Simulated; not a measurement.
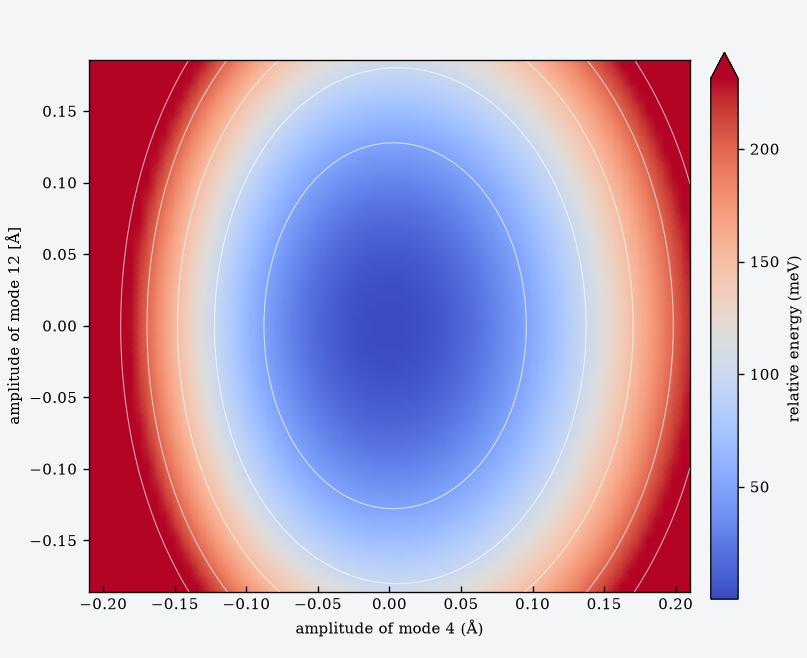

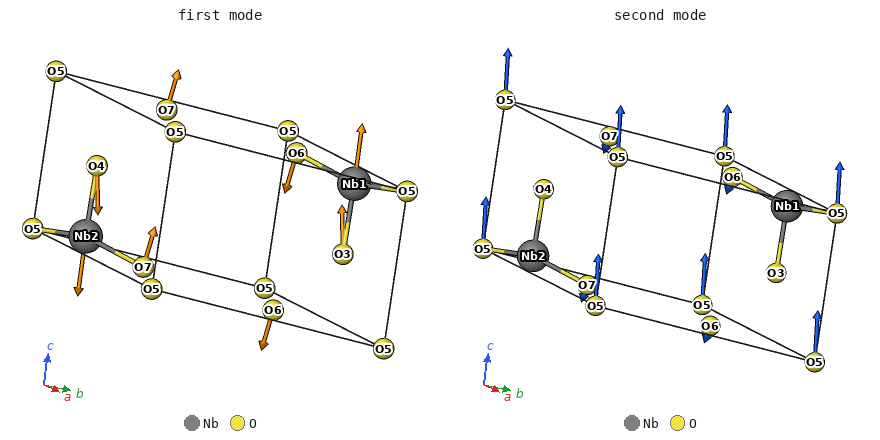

Energy landscape of Nb2O5 (C2/m, No. 12; 7 atoms in the cell). The energy is mapped over two normal modes frozen in (zone-centre modes of the 7-atom cell of this scan). The first coordinate is: amplitude of mode 4 (119 cm⁻¹), largest displacement; the second: amplitude of mode 12 (294 cm⁻¹), largest displacement. Nothing is relaxed (the cell and all other modes fixed). Grid: 11 × 11 points; 66 points were computed and 55 follow by symmetry. Points are written as (first, second). All energies are given in meV per cell relative to the lowest grid point. These are results of an electronic-structure code, DFT PBEsol, scalar-relativistic, plane waves, PAW, not measurements. Settings: cutoff 520 eV, k-mesh 8×8×8, gaussian smearing 0.05 eV, no spin polarisation.

In the figure: a smooth colour map with a few white contour lines, one colour for all values above the top of the scale. Between grid points the surface is interpolated. The second picture is the structure at the lowest point

Describe this landscape.

Answer. The lowest grid point is at (0.000 Å, 0.000 Å). No other kind of well shows on this grid. The highest grid point, (−0.210 Å, −0.186 Å), lies 439 meV above the lowest. The gap on the k-mesh is 2.2 eV at the lowest point and runs from 2.0 to 2.2 eV over the map.

The values on the grid:

```csv
"second ↓, first →",−0.210,−0.168,−0.126,−0.084,−0.042,0.000,0.042,0.084,0.126,0.168,0.210
0.186,439,315,222,158,121,107,114,141,185,245,320
0.149,395,272,180,117,81,68,76,104,148,209,285
0.112,361,239,148,86,50,38,47,75,120,181,257
0.074,337,215,125,63,28,17,26,55,101,162,238
0.037,323,201,111,50,15,4,14,43,89,150,226
0.000,318,196,107,46,11,0,10,39,85,146,223
−0.037,323,201,111,50,15,4,14,43,89,150,226
−0.074,337,215,125,63,28,17,26,55,101,162,238
−0.112,361,239,148,86,50,38,47,75,120,181,257
−0.149,395,272,180,117,81,68,76,104,148,209,285
−0.186,439,315,222,158,121,107,114,141,185,245,320
```

Time for the 66 points that were run: 16 min on 4 threads of Arm Neoverse V2, with other jobs on the host.

PAW datasets: the set soft_1.
